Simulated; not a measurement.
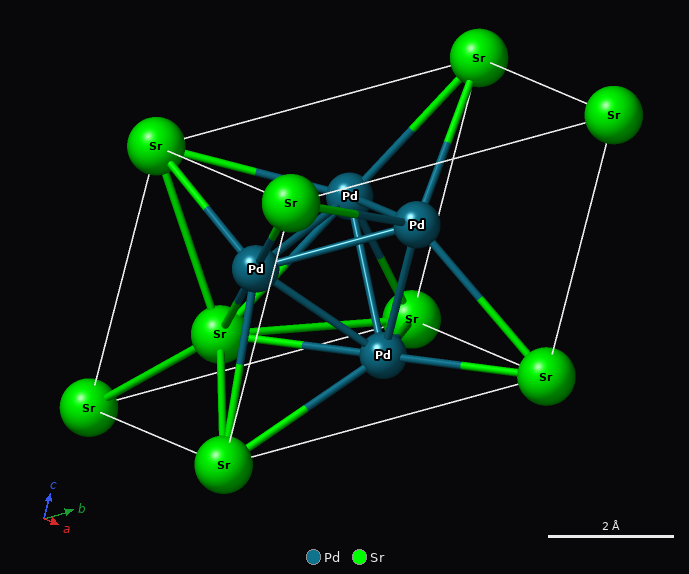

Shown here is a ball-and-stick view of the crystal, taken slightly off an axis. The outline marks the simulation cell.

```
CELL_PARAMETERS angstrom
0.00000 3.88088 3.88088
3.88088 0.00000 3.88088
3.88088 3.88088 0.00000
ATOMIC_POSITIONS crystal
Pd 0.62500 0.62500 0.62500
Pd 0.12500 0.62500 0.62500
Pd 0.62500 0.62500 0.12500
Pd 0.62500 0.12500 0.62500
Sr 0.00000 0.00000 0.00000
Sr 0.25000 0.25000 0.25000
```

Theory: DFT, PAW plane waves, r2SCAN. Numerical settings: plane waves up to 500 eV, Brillouin-zone sampling on an 8×8×8 mesh, Fermi-Dirac smearing of 0.1 eV, no spin polarisation.

How much charge moves between the elements (Bader analysis)?

Sr +1.31 e; Pd -0.66 e.

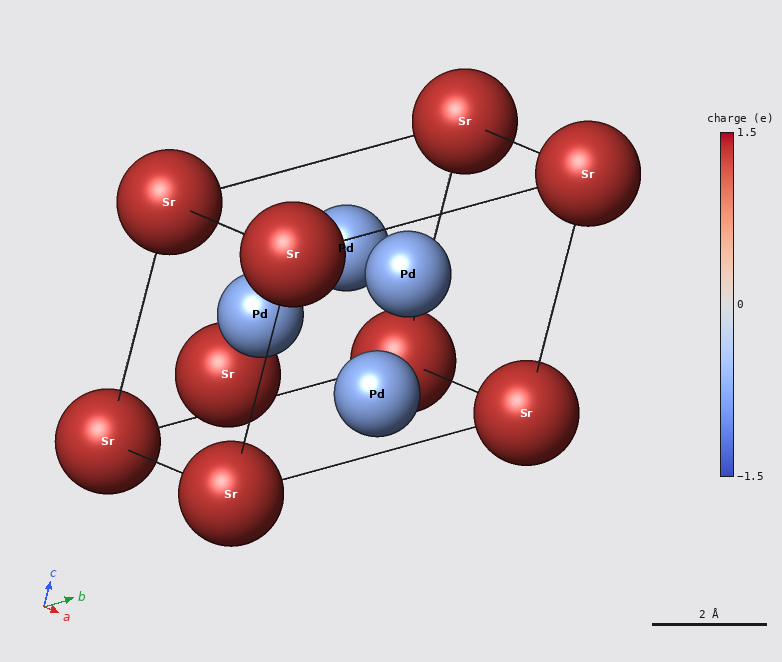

The atoms coloured by those charges.

The geometry is that of a structure as deposited in the Crystallography Open Database, scaled to 98.5 % of the listed volume, without relaxation. It was the input of a calculation with the program.

Time and hardware: the run behind this (6 atoms in its input) took 65 s (wall time) on one thread (processor not recorded). The program was a development build.
